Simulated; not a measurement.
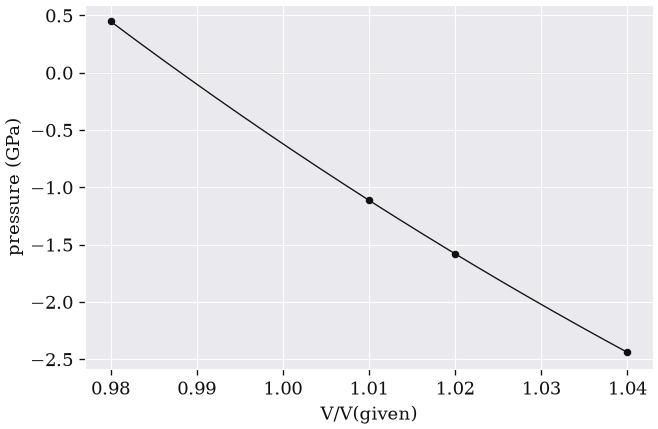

The picture above shows the pressure against V/V(given) for PbSe, space group Fm-3m (No. 225).

Cell as given: a = 4.331 Å, b = 4.331 Å, c = 4.331 Å, α = 60.00°, β = 60.00°, γ = 60.00°; 2 atoms.

How it was computed, with an electronic-structure code: periodic Kohn-Sham DFT of a crystal at fixed atoms, scaled to the stated factor times the given cell; pressure positive in compression. Level: PBEsol, no spin-orbit coupling.

method frozen-core PAW; relativity scalar; k mesh 7×7×7; occupations Fermi–Dirac; smearing width 0.02 eV; wave cutoff 420 eV; PAW set soft_2.

V(given) is 28.71 Å³/atom.

The numbers behind the figure:

```tsv
V/V(given)	pressure (GPa)
0.98	0.447
1.01	-1.114
1.02	-1.581
1.04	-2.441
```

Keep in mind: PAW files made with PBE; no spin-orbit coupling on heavy atoms.

Timing: 4 timed runs behind this (inputs of 2 atoms) took 3.5 to 3.6 s of wall time each, on one thread of Arm Neoverse V2. The hosts were shared with other jobs. The program was a development build.
